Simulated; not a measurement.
Cell and atoms:

```
Mg Tl
1.0
     3.63500    0.00000    0.00000
     0.00000    3.63500    0.00000
     0.00000    0.00000    3.63500
Mg Tl
1 1
Cartesian
  0.0000 0.0000 0.0000
  1.8175 1.8175 1.8675
```

> Give a crystallographic description of this input.

The stoichiometry is MgTl. Strictly the space group is P4mm (No. 99, within 0.01 Å). It is a distorted form of a primitive cubic structure, space group Pm-3m (No. 221) within 0.25 Å: caesium chloride (CsCl, B2) type. There are 2 atoms in the cell: 1 Mg, 1 Tl. Around each Mg lie eight Tl in a cubic arrangement at 3.12 to 3.18 Å. Each Tl has eight Mg in a cubic arrangement at 3.12 to 3.18 Å. The bonds build a three-dimensional framework.

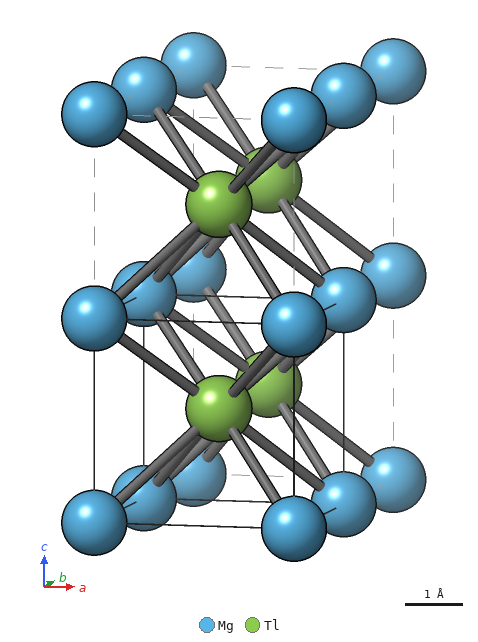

This ball-and-stick model is shown slightly off an axis. Solid lines give the unit cell, repeated here 1×2×2 times.

Starting structure: a structure as deposited in the Crystallography Open Database. The cell was then strained or its atoms displaced on purpose. The program was used for an electronic-structure calculation on it.

The run behind this (2 atoms in its input) took 4.8 s (wall time) on one thread (processor not recorded). The program was a development build.
